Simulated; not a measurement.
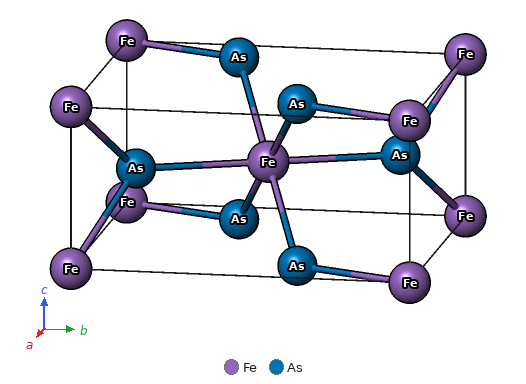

The crystal in a ball-and-stick representation, seen slightly off an axis. Atoms at the boundary of the conventional unit cell (the box) are drawn once for each face, edge or corner they touch.

**What composition does the cell have?**

FeAs$_{2}$. The cell holds 2 Fe, 4 As, counting shared atoms by their share.

**Lattice type?**

Primitive orthorhombic.

**Give the space group.**

Pnnm (No. 58), with Fe on 2a and As on 4g.

**What is the coordination of Fe?**

Each Fe has six As in a distorted octahedral arrangement. Some metal-metal contacts may not be counted.

**Describe the bonded network.**

The bonds build a three-dimensional framework.

Starting structure: a structure as deposited in the Crystallography Open Database. The geometry comes from a coarse first relaxation with the program, DFT PBE, scalar-relativistic, plane waves, PAW.

Run time: the PBE cell relaxation behind this (6 atoms in its input) needed 47 s on 4 threads of Arm Neoverse V2, with a peak memory of 0.7 GiB. The host was shared, and the program was a development build.
